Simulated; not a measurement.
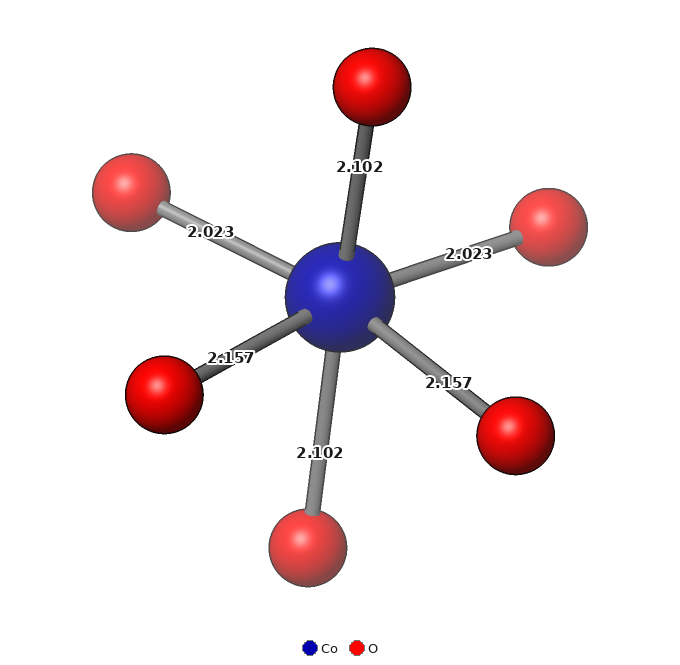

The surroundings of site Co1 (at 0.500, 0.673, 0.250) in CoMoO$_{4}$ (P2/c), with bond lengths in Å.

Origin of the cell: a calculation's input that goes back to an entry of the Crystallography Open Database (an earlier step may have relaxed or displaced it).

```
CELL_PARAMETERS angstrom
4.65980 0.00000 0.00000
0.00000 5.68620 0.00000
-0.04470 0.00000 4.91570
ATOMIC_POSITIONS crystal
Co 0.50000 0.67338 0.25000
Co 0.50000 0.32662 0.75000
Mo 0.00000 0.18500 0.25000
Mo 0.00000 0.81500 0.75000
O 0.21790 0.89280 0.06460
O 0.78210 0.89280 0.43540
O 0.78210 0.10720 0.93540
O 0.21790 0.10720 0.56460
O 0.25510 0.37720 0.10210
O 0.74490 0.37720 0.39790
O 0.74490 0.62280 0.89790
O 0.25510 0.62280 0.60210
```

Bond valence s = exp((R0 − d)/b), R0 fitted to published crystal structures with b = 0.37 Å; R0 in Å: Co2+–O 1.696; Co3+–O 1.685.

Question: Which oxidation state of Co do these bonds support?

Answer: With the Co2+ parameters the computed sum is 2 × 0.413 + 2 × 0.334 + 2 × 0.288 = 2.07. With the Co3+ parameters the computed sum is 2 × 0.401 + 2 × 0.324 + 2 × 0.279 = 2.01. The sum matches its own assumption best for Co2+, which also balances the formula's charge.

Further R0 (Å): Mo6+–O 1.905.

Question: And over the whole structure?

Answer:
```
site              x, y, z  formal valence  bond-valence sum  difference
 Co1  0.500, 0.673, 0.250              +2              2.16        0.16
 Mo1  0.000, 0.185, 0.250              +6              6.05        0.05
  O1  0.218, 0.893, 0.065              −2              2.00        0.00
  O2  0.255, 0.377, 0.102              −2              2.10        0.10
```

These sums include all anions within 5 Å. The global instability index (root mean square of the differences over all atoms) is 0.09 v.u.: little strain. The cell was not relaxed for this table, and a volume that is off by a few per cent shifts all sums together.

Timing: the PBE single point behind this (12 atoms in its input) needed 6 min of wall time on 2 threads of Arm Neoverse V1, with a peak memory of 1.8 GiB. Command: `dft run input.yaml --threads 2 --pin off --max-ram 3584MiB --backend cpu --events-out ev --progress --plain --runs-dir out`. The host was shared, so the time is rough. The program was a development build.
